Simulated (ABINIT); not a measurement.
## Run report: InPd, geometry relaxation (part 1 of 2)

InPd (2 atoms in the cell), computed with Kohn-Sham DFT of a periodic cell, PBEsol, JTH PAW PBE v2.0, no spin polarisation (ABINIT 10.8.3).

The structure derives from a Materials Project entry.

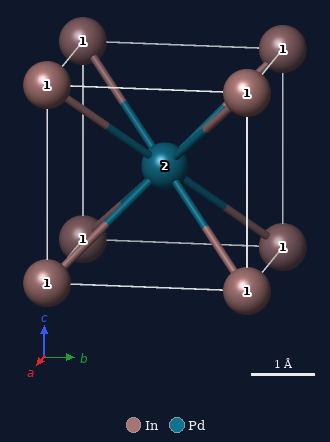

Figure 1. The starting structure (ball-and-stick view of the cell of the calculation, seen slightly off an axis; atoms are numbered from 1 in the order of the input). An atom can appear more than once, as a periodic image. Near neighbours in the periodic cell (some may lie outside the picture): In has 8 Pd at 2.83 Å; Pd has 8 In at 2.83 Å.

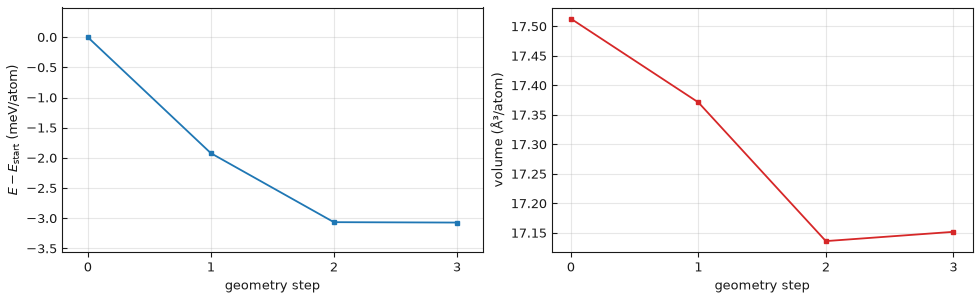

Figure 2. Progress of the relaxation, step by step (steps are counted from 0).

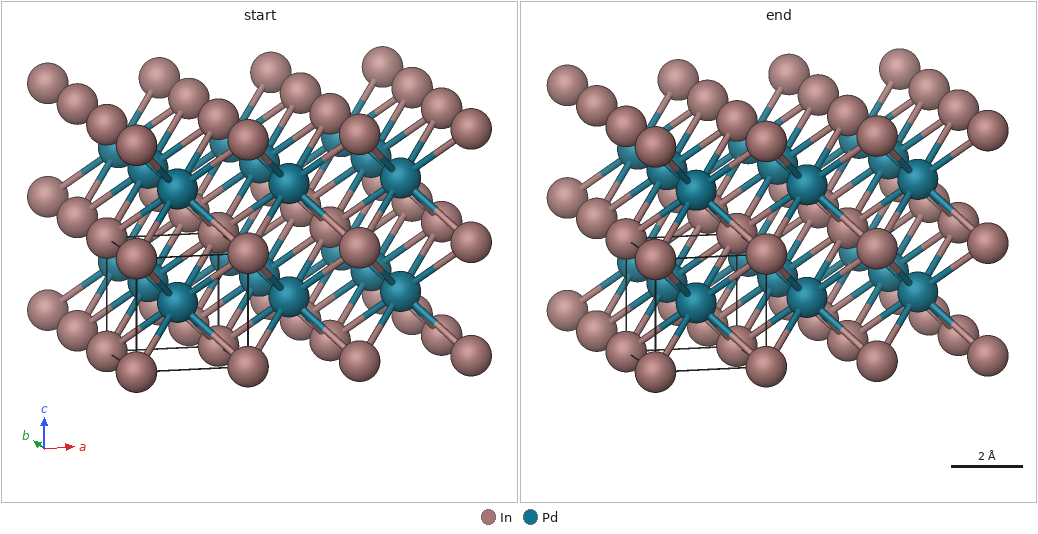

Figure 3. Before (left) and after (right) the relaxation, at one scale (ball-and-stick view of the cell of the calculation, repeated 3 × 3 × 2, seen slightly off an axis). The atoms keep their places relative to the cell (all moves are under 0.005 Å). Cell: a = b = c 3.272 → 3.249 Å (−0.7 %). Volume −2.1 %. Among the contacts that change: In1–Pd2 2.834 → 2.814 Å. The space group stays Pm-3m (No. 221). Over 3 geometry steps the energy falls by 3.1 meV per atom. All forces vanish by symmetry, so only the cell relaxes. (Atoms are counted from 1 in the order of the input.)

The input that produced these results follows, with the program's output.

**Input file**
```
# Pseudopotentials
pp_dirpath "./"
pseudos "In.GGA_PBE-JTH.xml, Pd.GGA_PBE-JTH.xml"

# Structure
acell 6.1829661455 6.1829661455 6.1829661455
rprim
     1.0000000000     0.0000000000     0.0000000000
     0.0000000000     1.0000000000     0.0000000000
     0.0000000000     0.0000000000     1.0000000000
ntypat 2
znucl 49 46
natom 2
typat 1 2
chkprim 0
chksymtnons 0
tolsym 1.0e-6
xred
            0.0            0.0            0.0
            1/2            1/2            1/2

# Plane-wave basis
ecut 22.0
pawecutdg 44.0
pawxcdev 0
pawovlp -1
ecutsm 0.5

# k points
kptopt 1
ngkpt 6 6 6
nshiftk 1
shiftk 0.0 0.0 0.0

# Exchange and correlation
ixc -116133

# Bands and occupations
nband 20
occopt 3
tsmear 0.00183747

# SCF cycle
nstep 80
tolvrs 1.0e-10

# Output
iomode 3
prteig 0
prtebands 0
prtwf 0
prtden 0

# Relaxation
ionmov 2
optcell 2
ntime 50
tolmxf 2.0e-5
dilatmx 1.08
```

Command:
```bash
abinit run.abi > log 2>&1
```

**Output**
```
.Version 10.8.3 of ABINIT
 Symmetries : space group Pm -3 m (#221); Bravais cP (primitive cubic)
================================================================================
 Values of the parameters that define the memory need of the present run
     intxc =       0    ionmov =       2      iscf =      17    lmnmax =      18
     lnmax =       6     mgfft =      30  mpssoang =       3    mqgrid =    3001
     natom =       2  nloc_mem =       2    nspden =       1   nspinor =       1
    nsppol =       1      nsym =      48    n1xccc =       1    ntypat =       2
    occopt =       3   xclevel =       2
       mpw =        1482          nfft =       27000          nkpt =          20
 PAW method is used; the additional fine FFT grid is defined by:
   mgfftf=        40    nfftf =     64000
================================================================================
================================================================================

--------------------------------------------------------------------------------
------------- Echo of variables that govern the present computation ------------
--------------------------------------------------------------------------------
 -outvars: echo values of preprocessed input variables --------
            acell      6.1829661455E+00  6.1829661455E+00  6.1829661455E+00 Bohr
              amu      1.14820000E+02  1.06420000E+02
          chkprim           0
      chksymtnons           0
          dilatmx      1.08000000E+00
             ecut      2.20000000E+01 Hartree
           ecutsm      5.00000000E-01 Hartree
           ionmov           2
              ixc     -116133
         kptrlatt        6    0    0      0    6    0      0    0    6
          kptrlen      3.70977969E+01
            natom           2
            nband          20
            ngfft          30      30      30
          ngfftdg          40      40      40
             nkpt          20
            nstep          80
             nsym          48
            ntime          50
           ntypat           2
           occopt           3
          optcell           2
        pawecutdg      4.40000000E+01 Hartree
          pawovlp     -1.0000000000E+00
         pawxcdev           0
           prtden           0
        prtebands           0
           prteig           0
            prtwf           0
          spgroup         221
           tolmxf      2.00000000E-05
           tolsym      1.00000000E-06
           tolvrs      1.00000000E-10
           tsmear      1.83747000E-03 Hartree
            typat      1  2
           useylm           1
           xangst      0.0000000000E+00  0.0000000000E+00  0.0000000000E+00
                       1.6359423889E+00  1.6359423889E+00  1.6359423889E+00
            xcart      0.0000000000E+00  0.0000000000E+00  0.0000000000E+00
                       3.0914830728E+00  3.0914830728E+00  3.0914830728E+00
             xred      0.0000000000E+00  0.0000000000E+00  0.0000000000E+00
                       5.0000000000E-01  5.0000000000E-01  5.0000000000E-01
            znucl       49.00000   46.00000

================================================================================

 chkinp: Checking input parameters for consistency.

================================================================================
== DATASET  1 ==================================================================

--- !DatasetInfo
iteration_state: {dtset: 1, }
dimensions: {natom: 2, nkpt: 20, mband: 20, nsppol: 1, nspinor: 1, nspden: 1, mpw: 1482, }
cutoff_energies: {ecut:  22.0, pawecutdg:  44.0, }
electrons: {nelect:   3.10000000E+01, charge:   0.00000000E+00, occopt:   3.00000000E+00, tsmear:   1.83747000E-03, }
meta: {optdriver: 0, ionmov: 2, optcell: 2, iscf: 17, paral_kgb: 0, }
...

 Real(R)+Recip(G) space primitive vectors, cartesian coordinates (Bohr,Bohr^-1):
 R(1)=  6.1829661  0.0000000  0.0000000  G(1)=  0.1617347  0.0000000  0.0000000
 R(2)=  0.0000000  6.1829661  0.0000000  G(2)=  0.0000000  0.1617347  0.0000000
 R(3)=  0.0000000  0.0000000  6.1829661  G(3)=  0.0000000  0.0000000  0.1617347
 Unit cell volume ucvol=  2.3636905E+02 bohr^3
 Angles (23,13,12)=  9.00000000E+01  9.00000000E+01  9.00000000E+01 degrees

 Coarse grid specifications (used for wave-functions):

 getcut: wavevector=  0.0000  0.0000  0.0000  ngfft=  30  30  30
         ecut(hartree)=     25.661   => boxcut(ratio)=   2.12777

 Fine grid specifications (used for densities):

 getcut: wavevector=  0.0000  0.0000  0.0000  ngfft=  40  40  40
         ecut(hartree)=     51.322   => boxcut(ratio)=   2.00608

--- Pseudopotential description ------------------------------------------------
- pspini: atom type   1  psp file is ./In.GGA_PBE-JTH.xml
 Pseudopotential format is: paw10
 basis_size (lnmax)=  6 (lmn_size= 18), orbitals=   0   0   1   1   2   2
 Spheres core radius: rc_sph= 2.50644782
 Shapefunction is BESSEL type: shapef(r,l)=aa(1,l)*jl(q(1,l)*r)+aa(2,l)*jl(q(2,l)*r)
 Radius for shape functions =  1.40569481
 Compensation charge density is not taken into account in XC energy/potential

- pspini: atom type   2  psp file is ./Pd.GGA_PBE-JTH.xml
 Pseudopotential format is: paw10
 basis_size (lnmax)=  6 (lmn_size= 18), orbitals=   0   0   1   1   2   2
 Spheres core radius: rc_sph= 2.51164926
 Shapefunction is SIN type: shapef(r)=[sin(pi*r/rshp)/(pi*r/rshp)]**2
 Radius for shape functions =  2.51164926
 Compensation charge density is not taken into account in XC energy/potential

   2.20668918E+03                                ecore*ucvol(ha*bohr**3)
--------------------------------------------------------------------------------

================================================================================

=== [ionmov= 2] Broyden-Fletcher-Goldfarb-Shanno method (forces)
================================================================================

--- Iteration: ( 1/50) Internal Cycle: (1/1)
--------------------------------------------------------------------------------

---SELF-CONSISTENT-FIELD CONVERGENCE--------------------------------------------

--- !BeginCycle
iteration_state: {dtset: 1, itime: 1, icycle: 1, }
solver: {iscf: 17, nstep: 80, nline: 4, wfoptalg: 10, }
tolerances: {tolvrs: 1.00E-10, }
...

     iter   Etot(hartree)      deltaE(h)  residm     nres2
 ETOT  1  -177.15755202940    -1.772E+02 6.769E+01 1.203E+02
 ETOT  2  -187.03589441106    -9.878E+00 1.409E-01 7.577E+01
 ETOT  3  -186.90015262219     1.357E-01 1.054E-01 1.798E+01
 ETOT  4  -186.89039881488     9.754E-03 6.314E-02 7.982E+00
 ETOT  5  -186.88062951176     9.769E-03 1.248E-02 3.556E+00
 ETOT  6  -186.87367388311     6.956E-03 1.941E-02 1.940E-01
 ETOT  7  -186.87441653649    -7.427E-04 9.183E-03 2.445E-01
 ETOT  8  -186.87437779098     3.875E-05 3.490E-03 2.015E-01
 ETOT  9  -186.87377338162     6.044E-04 1.522E-03 8.651E-02
 ETOT 10  -186.87367481240     9.857E-05 9.112E-04 3.115E-02
 ETOT 11  -186.87367248710     2.325E-06 2.560E-04 1.816E-02
 ETOT 12  -186.87365748515     1.500E-05 3.199E-04 6.100E-04
 ETOT 13  -186.87365826327    -7.781E-07 8.655E-05 1.285E-05
 ETOT 14  -186.87365874716    -4.839E-07 2.287E-04 2.436E-05
 ETOT 15  -186.87365887720    -1.300E-07 5.394E-05 1.478E-05
 ETOT 16  -186.87365890048    -2.328E-08 1.564E-04 1.647E-05
 ETOT 17  -186.87365887642     2.406E-08 3.496E-05 2.169E-07
 ETOT 18  -186.87365888210    -5.676E-09 7.160E-05 2.081E-06
 ETOT 19  -186.87365887869     3.410E-09 2.230E-05 2.129E-07
 ETOT 20  -186.87365887913    -4.436E-10 4.524E-05 9.793E-08
 ETOT 21  -186.87365887939    -2.551E-10 1.420E-05 9.695E-08
 ETOT 22  -186.87365887941    -2.007E-11 2.892E-05 7.480E-08
 ETOT 23  -186.87365887997    -5.616E-10 9.014E-06 9.415E-07
 ETOT 24  -186.87365887920     7.713E-10 1.855E-05 1.823E-07
 ETOT 25  -186.87365887918     2.188E-11 5.664E-06 3.853E-08
 ETOT 26  -186.87365887915     3.175E-11 1.160E-05 1.458E-09
 ETOT 27  -186.87365887915    -6.935E-12 4.721E-06 2.184E-09
 ETOT 28  -186.87365887915     5.400E-12 7.271E-06 1.633E-10
 ETOT 29  -186.87365887915    -9.379E-13 4.291E-06 4.840E-12

 At SCF step   29       nres2   =  4.84E-12 < tolvrs=  1.00E-10 =>converged.

 Cartesian components of stress tensor (hartree/bohr^3)
  sigma(1 1)=  9.02734873E-05  sigma(3 2)=  0.00000000E+00
  sigma(2 2)=  9.02734873E-05  sigma(3 1)=  0.00000000E+00
  sigma(3 3)=  9.02734873E-05  sigma(2 1)=  0.00000000E+00

--- !ResultsGS
iteration_state: {dtset: 1, itime: 1, icycle: 1, }
comment   : Summary of ground state results
lattice_vectors:
- [  6.1829661,   0.0000000,   0.0000000, ]
- [  0.0000000,   6.1829661,   0.0000000, ]
- [  0.0000000,   0.0000000,   6.1829661, ]
lattice_lengths: [   6.18297,    6.18297,    6.18297, ]
lattice_angles: [ 90.000,  90.000,  90.000, ] # degrees, (23, 13, 12)
lattice_volume:   2.3636905E+02
convergence: {deltae: -9.379E-13, res2:  4.840E-12, residm:  4.291E-06, diffor: null, }
etotal    :  -1.86873659E+02
entropy   :   0.00000000E+00
fermie    :   3.64792252E-01
cartesian_stress_tensor: # hartree/bohr^3
- [  9.02734873E-05,   0.00000000E+00,   0.00000000E+00, ]
- [  0.00000000E+00,   9.02734873E-05,   0.00000000E+00, ]
- [  0.00000000E+00,   0.00000000E+00,   9.02734873E-05, ]
pressure_GPa:  -2.6559E+00
xred      :
- [  0.0000E+00,   0.0000E+00,   0.0000E+00, In]
- [  5.0000E-01,   5.0000E-01,   5.0000E-01, Pd]
cartesian_forces: # hartree/bohr
- [ -0.00000000E+00,  -0.00000000E+00,  -0.00000000E+00, ]
- [ -0.00000000E+00,  -0.00000000E+00,  -0.00000000E+00, ]
force_length_stats: {min:   0.00000000E+00, max:   0.00000000E+00, mean:   0.00000000E+00, }
...

 Integrated electronic density in atomic spheres:
 ------------------------------------------------
 Atom  Sphere_radius  Integrated_density
    1        2.50645         11.22112642
    2        2.51165         16.91947972

---OUTPUT-----------------------------------------------------------------------

 Cartesian coordinates (xcart) [bohr]
  0.00000000000000E+00  0.00000000000000E+00  0.00000000000000E+00
  3.09148307275000E+00  3.09148307275000E+00  3.09148307275000E+00
 Reduced coordinates (xred)
  0.00000000000000E+00  0.00000000000000E+00  0.00000000000000E+00
  5.00000000000000E-01  5.00000000000000E-01  5.00000000000000E-01
 Cartesian forces (fcart) [Ha/bohr]; max,rms= 0.00000E+00 0.00000E+00 (free atoms)
 -0.00000000000000E+00 -0.00000000000000E+00 -0.00000000000000E+00
 -0.00000000000000E+00 -0.00000000000000E+00 -0.00000000000000E+00
 Gradient of E wrt nuclear positions in reduced coordinates (gred)
  0.00000000000000E+00  0.00000000000000E+00  0.00000000000000E+00
  0.00000000000000E+00  0.00000000000000E+00  0.00000000000000E+00
 Scale of Primitive Cell (acell) [bohr]
  6.18296614550000E+00  6.18296614550000E+00  6.18296614550000E+00
 Real space primitive translations (rprimd) [bohr]
  6.18296614550000E+00  0.00000000000000E+00  0.00000000000000E+00
  0.00000000000000E+00  6.18296614550000E+00  0.00000000000000E+00
  0.00000000000000E+00  0.00000000000000E+00  6.18296614550000E+00
 Unitary Cell Volume (ucvol) [Bohr^3]=  2.36369047787553E+02
 Angles (23,13,12)= [degrees]
  9.00000000000000E+01  9.00000000000000E+01  9.00000000000000E+01
 Lengths [Bohr]
  6.18296614550000E+00  6.18296614550000E+00  6.18296614550000E+00
 Stress tensor in cartesian coordinates (strten) [Ha/bohr^3]
  9.02734872651467E-05  0.00000000000000E+00  0.00000000000000E+00
  0.00000000000000E+00  9.02734872651537E-05  0.00000000000000E+00
  0.00000000000000E+00  0.00000000000000E+00  9.02734872651606E-05
 Total energy (etotal) [Ha]= -1.86873658879148E+02

--- Iteration: ( 2/50) Internal Cycle: (1/1)
--------------------------------------------------------------------------------

---SELF-CONSISTENT-FIELD CONVERGENCE--------------------------------------------

--- !BeginCycle
iteration_state: {dtset: 1, itime: 2, icycle: 1, }
solver: {iscf: 17, nstep: 80, nline: 4, wfoptalg: 10, }
tolerances: {tolvrs: 1.00E-10, }
...

     iter   Etot(hartree)      deltaE(h)  residm     nres2
 ETOT  1  -186.87501094881    -1.869E+02 2.156E-01 5.193E-01
 ETOT  2  -186.87451684958     4.941E-04 2.056E-03 2.149E-01
 ETOT  3  -186.87380300305     7.138E-04 4.003E-03 3.864E-02
 ETOT  4  -186.87378366481     1.934E-05 5.215E-04 2.207E-03
 ETOT  5  -186.87380114236    -1.748E-05 6.339E-05 1.562E-03
 ETOT  6  -186.87380000857     1.134E-06 1.382E-05 1.879E-04
 ETOT  7  -186.87379978500     2.236E-07 2.225E-06 8.401E-06
 ETOT  8  -186.87380006456    -2.796E-07 2.439E-06 1.634E-05
 ETOT  9  -186.87380005428     1.027E-08 2.035E-06 7.411E-07
 ETOT 10  -186.87380005765    -3.371E-09 5.034E-06 1.574E-07
 ETOT 11  -186.87380005795    -2.981E-10 1.307E-06 8.294E-08
 ETOT 12  -186.87380005809    -1.348E-10 3.843E-06 2.429E-08
 ETOT 13  -186.87380005810    -1.623E-11 1.061E-06 2.992E-09
 ETOT 14  -186.87380005811    -6.793E-12 3.093E-06 1.249E-09
 ETOT 15  -186.87380005811     9.663E-13 8.811E-07 1.102E-10
 ETOT 16  -186.87380005811     2.558E-13 2.582E-06 2.867E-11

 At SCF step   16       nres2   =  2.87E-11 < tolvrs=  1.00E-10 =>converged.

 Cartesian components of stress tensor (hartree/bohr^3)
  sigma(1 1)=  5.69157386E-05  sigma(3 2)=  0.00000000E+00
  sigma(2 2)=  5.69157386E-05  sigma(3 1)=  0.00000000E+00
  sigma(3 3)=  5.69157386E-05  sigma(2 1)=  0.00000000E+00
```
